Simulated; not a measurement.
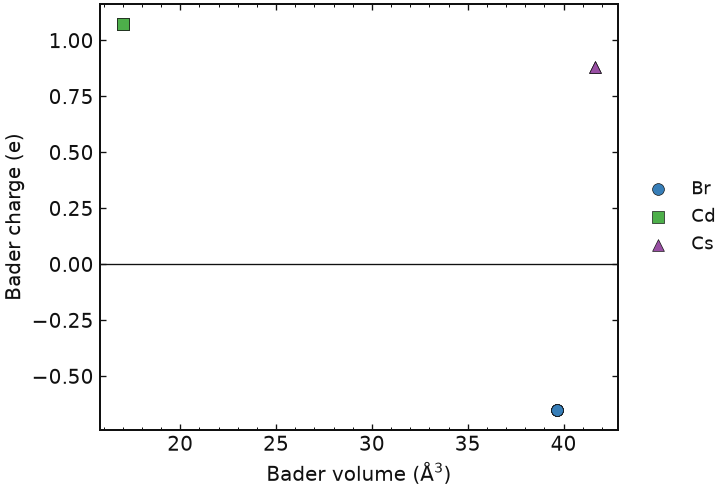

Bader charges of the atoms (positive: electrons lost), against the volumes of their basins.

System: CsCdBr$_{3}$, space group P6_3mc (No. 186), 10 atoms in the cell, a database entry, rescaled.

```yaml
crystal:
  lattice:
    - [3.89388, 6.74440, 0.00000]
    - [-3.89388, 6.74440, 0.00000]
    - [0.00000, 0.00000, 6.79405]
  atoms:
    - { symbol: Cs, position: [0.33330, 0.33340, 0.63360] }
    - { symbol: Cs, position: [0.66660, 0.66670, 0.13360] }
    - { symbol: Cd, position: [0.00000, 0.00000, 0.37840] }
    - { symbol: Cd, position: [0.00000, 0.00000, 0.87840] }
    - { symbol: Br, position: [0.33195, 0.83403, 0.63210] }
    - { symbol: Br, position: [0.16597, 0.16598, 0.13210] }
    - { symbol: Br, position: [0.83403, 0.33195, 0.63210] }
    - { symbol: Br, position: [0.66805, 0.16597, 0.13210] }
    - { symbol: Br, position: [0.83403, 0.83403, 0.63210] }
    - { symbol: Br, position: [0.16598, 0.66805, 0.13210] }
```

Method: DFT with r2SCAN, PAW plane waves, no spin polarisation, 4×4×4 k mesh, 500 eV cutoff, cold smearing of 0.01 eV.

Question: Which way does charge flow, and how much?

Answer: The Bader charges are Cd +1.08 e, Cs +0.88 e and Br −0.65 e. Summed over the cell, Cd gives up most (2.2 e) and Br takes most (3.9 e).

Question: Which atoms take the most room?

Answer: Cs has the largest basins, 41.6 Å³ on average, and Cd the smallest, 17.0 Å³.

Cost: the run behind this (10 atoms in its input) took 5.1 min of wall time on one thread (processor not recorded). The program was a development build.
